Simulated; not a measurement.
# Elastic-constant calculation, with input and output: Nb

System: Nb (Im-3m, 1 atom in the cell).
Method: DFT, LDA, PAW with the program's default frozen-core files, scalar-relativistic; elastic constants from stresses of strained cells, no spin polarisation.

The structure derives from an entry of the Crystallography Open Database. It belongs to a series of runs on one base structure; here: under 15 GPa.

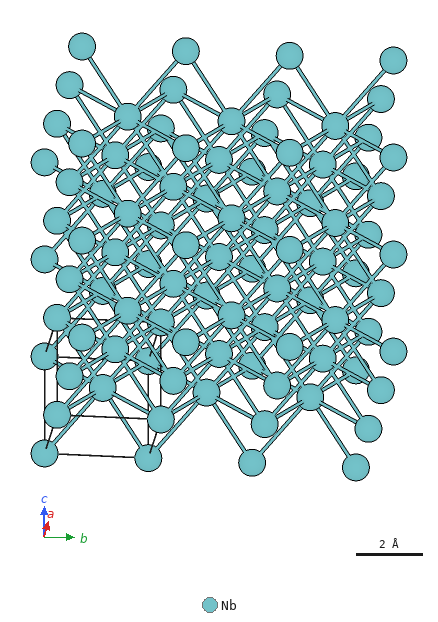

**Figure 1.** The input geometry (ball-and-stick view of the cell 2 times as large as that of the calculation, set on its symmetry axes, repeated 3 × 3 × 3, seen at an oblique angle). Near neighbours in the crystal (not all of them lie inside the picture): Nb has 8 Nb at 2.75 Å.

### Results in brief

- outcome: converged
- space group (tolerance 0.01 Å): Im-3m (229)
- electrons treated: 13
- free energy: −4442.5623 eV
- Fermi energy: 20.116 eV
- pressure: 14.99 GPa
- largest force (length of the vector): under 0.001 eV/Å
- hardware: 1 thread of Intel Xeon (Granite Rapids), 64 GiB of memory available, shared host
- wall time: 33 s
- peak memory: 0.66 GiB

### Remarks

The cell is under a pressure of 15.0 GPa at this level, so it is not at its volume of zero pressure.

### Input
```yaml
crystal:
  lattice:
    - [-1.58688110159, 1.58688110159, 1.58688110159]
    - [1.58688110159, -1.58688110159, 1.58688110159]
    - [1.58688110159, 1.58688110159, -1.58688110159]
  atoms:
    - { symbol: Nb, position: [0.0, 0.0, 0.0] }
kpoints:
  mp_grid: { grid: [24, 24, 24] }
scf:
  occupations: { method: fermi_dirac, width: 0.08 }
hamiltonian:
  xc: lda
  pseudopotentials: { kind: paw }
elastic:
  mode: relaxed_ion
  stencil: two_point
  amplitude: 0.005
```

Run as:
```bash
dft run input.yaml --threads 1 --pin off --max-ram 3072MiB --backend cpu --events-out ev --progress --plain --runs-dir out
```

### Output
```
Engine: dft, x86_64-unknown-linux-gnu
Pseudopotentials: kind: paw
Pseudopotential: Nb, paw, valence charge 13, recommended cutoff 420 eV (normal), Nb.paw
Functional definition: SPW92
  exchange = slater_x
  correlation = pw_c
Crystal: 1 atoms, lattice volume = 15.984 Å³
Basis set: ecut = 420 eV, 321 PW (Γ)
Bands: 11, of which v1, the nominal top of the filled ones, is band 7 counted from 1 (6 counted from 0)
Symmetry: 48 space group operations
Space group: Im-3m (ITA 229), of the structure as read, at distance tolerance 2.5e-5 Å
k-points: 413 of 13824
Non-local potential: Nb, projectors of the file, l = 0: 3, l = 1: 2, l = 2: 2, l = 3: 1
PAW form: soft (Blöchl's): semilocal exchange-correlation on the pseudo side does not see the compensation charge
PAW frozen core: Nb, regenerated for the run's functional, and the local potential with it (the file was generated under x = pbe(κ = 0.804, μ = 0.2195149727645171), c = pbe(β = 0.06672455060314922))
PAW one-centre angular grid: Nb, 590 points (default); XC on 64 Gauss nodes
Initial density: superposition of atomic densities (neutral atoms: chi_scale 0, normalization atom), corrected by the library's trained network
Initial wavefunctions: pseudopotential atomic-orbital guess
Functional: x = slater, c = lda
SCF iter   1: F=—  HF=-4442.562756 eV  |F-HF|=—  |Δ(HF+E_count)|=         —  Δρ=7.14e-3  dr2=2.15e-3  ethr=1.77e-3  ⟨swp⟩=5.0  Hψ=26735  notcnv=0
preconditioner: auto → none  [metal: Δε(μ)=0.013 eV  Ē_g=8.538 eV  σ=0.080 eV  W_gap=0.04  n_scr=0 (ndim 8)  ℏωp=20.8 eV  f_vac=0.000  D(μ)=1.27/eV (n_scr^D=12)]
SCF iter   2: F=—  HF=-4442.562366 eV  |F-HF|=—  |Δ(HF+E_count)|=   3.91e-4  Δρ=3.41e-3  dr2=4.41e-4  ethr=1.66e-5  ⟨swp⟩=1.7  Hψ=8400  notcnv=0
SCF iter   3: F=—  HF=-4442.562296 eV  |F-HF|=—  |Δ(HF+E_count)|=   7.01e-5  Δρ=4.06e-4  dr2=1.74e-5  ethr=3.39e-6  ⟨swp⟩=2.0  Hψ=6394  notcnv=0
SCF iter   4: F=—  HF=-4442.562289 eV  |F-HF|=—  |Δ(HF+E_count)|=   6.77e-6  Δρ=9.80e-5  dr2=6.11e-7  ethr=1.34e-7  ⟨swp⟩=2.0  Hψ=6469  notcnv=0
SCF iter   5: F=—  HF=-4442.562289 eV  |F-HF|=—  |Δ(HF+E_count)|=   1.13e-7  Δρ=3.30e-5  dr2=7.71e-8  ethr=4.70e-9  ⟨swp⟩=2.2  Hψ=7123  notcnv=0
SCF iter   6: F=—  HF=-4442.562289 eV  |F-HF|=—  |Δ(HF+E_count)|=   3.45e-8  Δρ=8.45e-6  dr2=4.77e-9  ethr=5.93e-10  ⟨swp⟩=2.2  Hψ=7239  notcnv=0
SCF iter   7: F=—  HF=-4442.562289 eV  |F-HF|=—  |Δ(HF+E_count)|=   2.29e-9  Δρ=5.71e-7  dr2=2.33e-11  ethr=3.67e-11  ⟨swp⟩=2.0  Hψ=7122  notcnv=0
SCF iter   8: F=-4442.562289 eV  HF=-4442.562289 eV  |F-HF|=1.82e-12  |Δ(HF+E_count)|=  1.00e-11  Δρ=1.94e-8  dr2=3.07e-14  ethr=1.00e-12  ⟨swp⟩=3.3  Hψ=19374  notcnv=0
SCF 1 converged in 8 iterations: F = -4442.562289 eV  dr2 = 3.07e-14
  greatest PAW one-centre occupation: 0.997 electrons in one spin orbital (limit 2), on the Nb atom at site 0 (counted from 0), in its partial waves of l = 0
Crystal: 1 atoms, lattice volume = 15.904 Å³
Symmetry: 16 space group operations
k-points: 1063 of 13824
Initial density: handed on by an earlier stage of this run
Initial wavefunctions: those handed on with the density
iter 1 solved again at ethr=3.01e-7 eV; its pass at ethr=3.10e-3 eV (dr2=3.92e-5 eV) is discarded
SCF iter   1: F=—  HF=-4442.554379 eV  |F-HF|=—  |Δ(HF+E_count)|=         —  Δρ=5.55e-4  dr2=1.93e-5  ethr=3.01e-7  ⟨swp⟩=2.1  Hψ=83631  notcnv=0  defer=52
preconditioner: auto → none  [metal: Δε(μ)=0.001 eV  Ē_g=8.572 eV  σ=0.080 eV  W_gap=0.00  n_scr=0 (ndim 8)  ℏωp=20.8 eV  f_vac=0.000  D(μ)=1.27/eV (n_scr^D=12)]
SCF iter   2: F=—  HF=-4442.554377 eV  |F-HF|=—  |Δ(HF+E_count)|=   2.25e-6  Δρ=2.50e-4  dr2=3.49e-6  ethr=1.48e-7  ⟨swp⟩=1.0  Hψ=11622  notcnv=0  defer=52
SCF iter   3: F=—  HF=-4442.554377 eV  |F-HF|=—  |Δ(HF+E_count)|=   1.54e-7  Δρ=3.51e-5  dr2=1.22e-7  ethr=2.68e-8  ⟨swp⟩=1.0  Hψ=11622  notcnv=0  defer=52
SCF iter   4: F=—  HF=-4442.554376 eV  |F-HF|=—  |Δ(HF+E_count)|=   1.23e-7  Δρ=3.94e-6  dr2=6.57e-10  ethr=9.41e-10  ⟨swp⟩=2.0  Hψ=17121  notcnv=0  defer=52
SCF iter   5: F=—  HF=-4442.554376 eV  |F-HF|=—  |Δ(HF+E_count)|=  1.31e-10  Δρ=8.09e-7  dr2=2.43e-11  ethr=5.05e-12  ⟨swp⟩=2.2  Hψ=16033  notcnv=0  defer=52
SCF iter   6: F=—  HF=-4442.554376 eV  |F-HF|=—  |Δ(HF+E_count)|=  7.28e-12  Δρ=3.91e-8  dr2=1.64e-13  ethr=1.87e-13 (applied; sched 1.00e-12)  ⟨swp⟩=1.0  Hψ=11623  notcnv=0  defer=67
SCF iter   7: F=-4442.554376 eV  HF=-4442.554376 eV  |F-HF|=9.09e-13  |Δ(HF+E_count)|=  9.09e-13  Δρ=3.23e-9  dr2=1.05e-15  ethr=1.00e-12  ⟨swp⟩=4.0  Hψ=32722  notcnv=0
SCF 2 converged in 7 iterations: F = -4442.554376 eV  dr2 = 1.05e-15
Crystal: 1 atoms, lattice volume = 16.064 Å³
iter 1 solved again at ethr=3.05e-10 eV; its pass at ethr=3.10e-3 eV (dr2=3.96e-8 eV) is discarded
SCF iter   1: F=—  HF=-4442.569337 eV  |F-HF|=—  |Δ(HF+E_count)|=         —  Δρ=2.20e-5  dr2=3.99e-8  ethr=3.05e-10  ⟨swp⟩=2.3  Hψ=80753  notcnv=0  defer=45
preconditioner: auto → none  [metal: Δε(μ)=0.003 eV  Ē_g=8.492 eV  σ=0.080 eV  W_gap=0.01  n_scr=0 (ndim 8)  ℏωp=20.7 eV  f_vac=0.000  D(μ)=1.28/eV (n_scr^D=12)]
SCF iter   2: F=—  HF=-4442.569337 eV  |F-HF|=—  |Δ(HF+E_count)|=   1.25e-8  Δρ=8.60e-6  dr2=4.37e-9  ethr=3.05e-10  ⟨swp⟩=2.5  Hψ=16873  notcnv=0  defer=45
SCF iter   3: F=—  HF=-4442.569337 eV  |F-HF|=—  |Δ(HF+E_count)|=   1.10e-9  Δρ=1.55e-6  dr2=1.43e-10  ethr=3.36e-11  ⟨swp⟩=1.0  Hψ=11628  notcnv=0  defer=45
SCF iter   4: F=—  HF=-4442.569337 eV  |F-HF|=—  |Δ(HF+E_count)|=  1.64e-11  Δρ=2.05e-7  dr2=1.67e-12  ethr=1.10e-12  ⟨swp⟩=1.9  Hψ=14413  notcnv=0  defer=45
SCF iter   5: F=-4442.569337 eV  HF=-4442.569337 eV  |F-HF|=0.00e0  |Δ(HF+E_count)|=    0.00e0  Δρ=3.48e-8  dr2=5.36e-14  ethr=1.00e-12  ⟨swp⟩=4.0  Hψ=37111  notcnv=0
SCF 3 converged in 5 iterations: F = -4442.569337 eV  dr2 = 5.36e-14
Symmetry: 8 space group operations
k-points: 1963 of 13824
iter 1 solved again at ethr=1.74e-7 eV; its pass at ethr=3.10e-3 eV (dr2=2.26e-5 eV) is discarded
SCF iter   1: F=—  HF=-4442.562277 eV  |F-HF|=—  |Δ(HF+E_count)|=         —  Δρ=6.68e-4  dr2=4.38e-5  ethr=1.74e-7  ⟨swp⟩=2.1  Hψ=151187  notcnv=0  defer=78
eigensolver tolerance schedule calibrated: the retry pair's looser diagonalisation under-reported the residual by θ = 0.48 (0.11/decade); ethr = c·dr2/N_el runs at the constant in force after the calibration composes with the one it found (an armed cap, an earlier calibration), c = 7.7e-2
preconditioner: auto → none  [metal: Δε(μ)=0.001 eV  Ē_g=8.535 eV  σ=0.080 eV  W_gap=0.00  n_scr=0 (ndim 8)  ℏωp=20.8 eV  f_vac=0.000  D(μ)=1.28/eV (n_scr^D=12)]
SCF iter   2: F=—  HF=-4442.562262 eV  |F-HF|=—  |Δ(HF+E_count)|=   1.47e-5  Δρ=2.37e-4  dr2=3.42e-6  ethr=1.74e-7  ⟨swp⟩=2.6  Hψ=33198  notcnv=0  defer=78
SCF iter   3: F=—  HF=-4442.562262 eV  |F-HF|=—  |Δ(HF+E_count)|=   7.68e-7  Δρ=5.42e-5  dr2=1.40e-7  ethr=2.04e-8  ⟨swp⟩=1.0  Hψ=21641  notcnv=0  defer=78
SCF iter   4: F=—  HF=-4442.562262 eV  |F-HF|=—  |Δ(HF+E_count)|=   2.93e-8  Δρ=1.53e-6  dr2=1.02e-10  ethr=8.34e-10  ⟨swp⟩=1.0  Hψ=21562  notcnv=0  defer=78
SCF iter   5: F=—  HF=-4442.562262 eV  |F-HF|=—  |Δ(HF+E_count)|=  2.73e-12  Δρ=4.21e-7  dr2=1.64e-11  ethr=6.09e-13 (applied; sched 1.00e-12)  ⟨swp⟩=2.0  Hψ=34747  notcnv=0  defer=86
SCF iter   6: F=—  HF=-4442.562262 eV  |F-HF|=—  |Δ(HF+E_count)|=  5.46e-12  Δρ=1.11e-7  dr2=5.25e-13  ethr=9.79e-14 (applied; sched 1.00e-12)  ⟨swp⟩=2.0  Hψ=31375  notcnv=0  defer=107
SCF iter   7: F=-4442.562262 eV  HF=-4442.562262 eV  |F-HF|=1.82e-12  |Δ(HF+E_count)|=  2.73e-12  Δρ=1.51e-8  dr2=3.62e-14  ethr=1.00e-12  ⟨swp⟩=4.0  Hψ=60773  notcnv=0
SCF 4 converged in 7 iterations: F = -4442.562262 eV  dr2 = 3.62e-14
iter 1 solved again at ethr=2.47e-10 eV; its pass at ethr=3.10e-3 eV (dr2=3.22e-8 eV) is discarded
SCF iter   1: F=—  HF=-4442.562262 eV  |F-HF|=—  |Δ(HF+E_count)|=         —  Δρ=1.73e-5  dr2=3.16e-8  ethr=2.47e-10  ⟨swp⟩=2.3  Hψ=148132  notcnv=0  defer=64
preconditioner: auto → none  [metal: Δε(μ)=0.002 eV  Ē_g=8.534 eV  σ=0.080 eV  W_gap=0.01  n_scr=0 (ndim 8)  ℏωp=20.8 eV  f_vac=0.000  D(μ)=1.28/eV (n_scr^D=12)]
SCF iter   2: F=—  HF=-4442.562262 eV  |F-HF|=—  |Δ(HF+E_count)|=   8.57e-9  Δρ=7.00e-6  dr2=3.78e-9  ethr=2.43e-10  ⟨swp⟩=2.0  Hψ=26474  notcnv=0  defer=64
SCF iter   3: F=—  HF=-4442.562262 eV  |F-HF|=—  |Δ(HF+E_count)|=  6.97e-10  Δρ=1.23e-6  dr2=1.14e-10  ethr=2.91e-11  ⟨swp⟩=1.0  Hψ=21483  notcnv=0  defer=64
SCF iter   4: F=—  HF=-4442.562262 eV  |F-HF|=—  |Δ(HF+E_count)|=  1.73e-11  Δρ=2.27e-7  dr2=2.56e-12  ethr=8.74e-13 (applied; sched 1.00e-12)  ⟨swp⟩=2.9  Hψ=34284  notcnv=0  defer=72
SCF iter   5: F=-4442.562262 eV  HF=-4442.562262 eV  |F-HF|=1.82e-12  |Δ(HF+E_count)|=  9.09e-13  Δρ=3.83e-8  dr2=5.42e-14  ethr=1.00e-12  ⟨swp⟩=2.7  Hψ=77299  notcnv=0
SCF 5 converged in 5 iterations: F = -4442.562262 eV  dr2 = 5.42e-14
SCF converged after 8 iterations
Free energy (F): -4442.562289 eV
Harris-Foulkes:  -4442.562289 eV  (|F-HF|=1.82e-12)
Internal energy: -4442.535233 eV  (E = F + TS)
E sigma→0 (E₀):  -4442.548761 eV
Entropy (-TS):   -0.027056 eV (-27.056 meV/atom)
Fermi energy:    20.116108 eV
--- Per-component energies (eV) ---
  E_band       = -36.192514
  E_kinetic    = 400.758861
  E_local      = -628.416322  (includes V_loc(G=0)·N_el)
  E_nonlocal   = 125.441381
  E_hartree    = 196.515746
  E_xc         = -176.327859
  E_vxc        = -215.119206  (∫ρ·V_xc dr)
  E_paw        = -2965.708412  (= ΣΔE_a)
  E_vpaw       = -111.888722  (= ΣTr[D̂ρ^β])
  E_aug_tail   = 0.000006  (compensation charges beyond the density's cutoff)
  E_ewald      = -1395.224329
  E_core_change = 0.425694  (= ΣΔE_core)
  E_smearing   = -0.027056  (= −TS)
  E_closure    = 0.000000  (closes the sum)
  Σ components = -4442.562289   (vs F -4442.562289, Δ=0.00e0)
--- Forces (eV/Å), atoms counted from 1 ---
  atom   1  Nb     0.00000000    -0.00000000    -0.00000000
  max |Σ_I F_I| component: 7.40e-32 eV/Å
--- Stress (GPa, compression-positive) ---
       14.991383      -0.000000      -0.000000
       -0.000000      14.991383      -0.000000
        0.000000      -0.000000      14.991383
  P = ⅓ Tr σ = 14.9914 GPa (149.914 kbar)
--- Band table (eV; the first three rows and the last of 413) ---
  k-point 0: bands = ["-34.0141", "-9.0535", "-9.0535", "-9.0535", "14.0142", "20.3804", "20.3804", "20.3804", "23.6992", "23.6992", "34.5448"]
  k-point 1: bands = ["-34.0076", "-9.0906", "-9.0644", "-9.0539", "14.0980", "20.3265", "20.3692", "20.4613", "23.6077", "23.6978", "34.6194"]
  k-point 2: bands = ["-33.9883", "-9.1984", "-9.0964", "-9.0551", "14.3417", "20.1728", "20.3264", "20.7021", "23.3838", "23.6969", "34.8257"]
  k-point 412: bands = ["-33.3422", "-10.3783", "-10.3783", "-10.3783", "15.6060", "15.6060", "26.5773", "26.5773", "26.5773", "30.2351", "30.2351"]
--- Elastic constants: 2 strain directions × 2 members + reference (group order 48) ---
  dense FFT box of the reference and of every strained cell: 20×20×20
  strains applied: 11, 23; error gains: componentwise 1.00 (the most a stress slope's error grows in a printed constant), spectral 1.73 (1 for all six strains in a standard setting)
  C = ∂σ_k/∂η_j (tension-positive GPa; Voigt order 11 22 33 23 13 12):
       346.474    194.151    194.151     -0.000      0.000      0.000
       194.151    346.474    194.151     -0.000      0.000     -0.000
       194.151    194.151    346.474     -0.000     -0.000      0.000
         0.000     -0.000     -0.000     14.464     -0.000     -0.000
        -0.000     -0.000     -0.000      0.000     14.464     -0.000
        -0.000      0.000     -0.000     -0.000      0.000     14.464
  reference stress σ⁰ (GPa):    -14.991    -14.991    -14.991      0.000      0.000      0.000
  C* (energy form; C + prestress term) asymmetry max|C*_kj − C*_jk| = 1.705e-13 GPa — a small one proves nothing (zero by symmetry where the batch's group is 432, −43m or m−3m); a large one is finite-difference/SCF noise where every solve meets its electron count
  moduli (Voigt/Reuss/Hill, GPa): K = 244.93/244.93/244.93   G = 39.14/21.40/30.27   E = 87.22   ν = 0.441
  mechanically stable: yes (min eigenvalue of sym C = 14.46 GPa)
  strain η (Voigt 11):  stress-route row diagonal C_11 = 346.47 GPa, energy-path curvature d²(F+E_count+ΔE)/dδ²/Ω₀ = 346.53 GPa
         δ    σ_11 (GPa)             F (eV)   n_scf  n_hpsi   n_pw
    -5.000e-3     -16.7367       -4442.5543765       7  197642    325   relax 0 steps, max|allowed force component| 0.00e0 eV/Å
     5.000e-3     -13.2719       -4442.5693369       5  174140    329   relax 0 steps, max|allowed force component| 0.00e0 eV/Å
  strain η (Voigt 23):  stress-route row diagonal C_44 = 14.46 GPa, energy-path curvature d²(F+E_count+ΔE)/dδ²/Ω₀ = 21.98 GPa
         δ    σ_23 (GPa)             F (eV)   n_scf  n_hpsi   n_pw
    -5.000e-3      -0.0723       -4442.5622616       7  379045    326   relax 0 steps, max|allowed force component| 0.00e0 eV/Å
     5.000e-3       0.0723       -4442.5622616       5  332260    326   relax 0 steps, max|allowed force component| 0.00e0 eV/Å
```

### File elastic.tsv
```
# convention: tension-positive GPa; Voigt order 11 22 33 23 13 12; engineering shear strains; stresses and constants hold the Pulay correction, whose part of sigma0, of c and of each member's stress the lines and columns named pulay_correction_..._gpa give (of
# sigma0_gpa = -1.4991383392e1 -1.4991383392e1 -1.4991383392e1 9.7276669688e-16 1.3896667098e-16 5.5586668393e-16
# pulay_correction_sigma0_gpa = -1.9817654757e-2 -1.9817654757e-2 -1.9817654757e-2 -4.0995620305e-20 4.2409262385e-21 -0.0000000000e0
# c_energy_asymmetry_gpa = 1.7053025658e-13
# group_order = 48
# error_gain_componentwise = 1.0000000000e0	error_gain_spectral = 1.7320508076e0
# k_voigt_gpa = 2.4492540370e2	k_reuss_gpa = 2.4492540370e2	k_hill_gpa = 2.4492540370e2
# g_voigt_gpa = 3.9142871105e1	g_reuss_gpa = 2.1397422551e1	g_hill_gpa = 3.0270146828e1
# youngs_gpa = 8.7217396301e1	poisson = 4.4065036743e-1
# min_eigenvalue_gpa = 1.4463898630e1	stable = true
# k	c_k1_gpa	c_k2_gpa	c_k3_gpa	c_k4_gpa	c_k5_gpa	c_k6_gpa	c_energy_k1_gpa	c_energy_k2_gpa	c_energy_k3_gpa	c_energy_k4_gpa	c_energy_k5_gpa	c_energy_k6_gpa	pulay_correction_c_k1_gpa	pulay_correction_c_k2_gpa	pulay_correction_c_k3_gpa	pulay_correction_c_k4_gpa	pu
```
